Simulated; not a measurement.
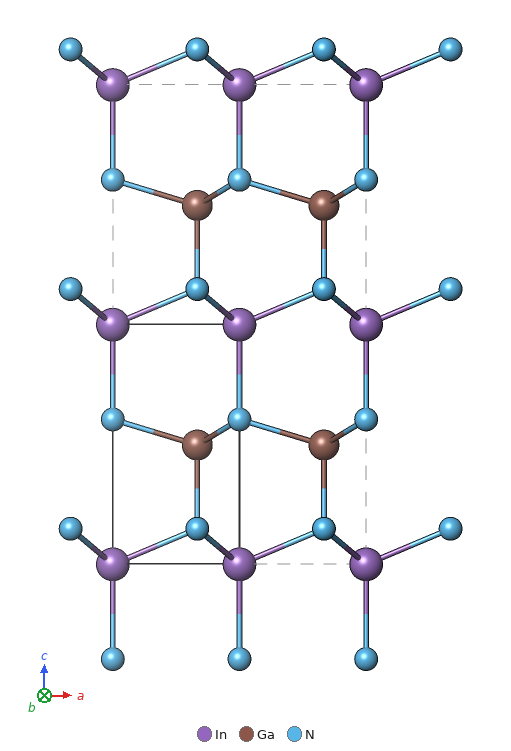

Ball-and-stick model, viewed along the b axis. The solid frame is a single conventional unit cell within a 2×2×2 block. A few atoms beyond the faces are included.

The lattice constants are a = 3.359 Å, b = 3.359 Å, c = 5.505 Å, α = 90.00°, β = 90.00°, γ = 120.00°.

The composition is InGaN2.

> To which atoms is each Ga bonded?

Four N in a tetrahedral arrangement at about 1.9 to 2.0 Å.

> What is the coordination of In?

Each In has four N in a tetrahedral arrangement at about 2.1 to 2.2 Å.

> Is the bonded network molecular, chain-like, layered or three-dimensional?

The bonds build a three-dimensional framework.

The structure comes from a structure listed in the Materials Project. Earlier steps of the study may have refined or changed the cell and positions. It went into a calculation with the program.

The r2SCAN single point behind this (4 atoms in its input) took 12 s of wall time on 4 threads of Arm Neoverse V1, with a peak memory of 0.59 GiB. The host was shared, and the program was a development build.
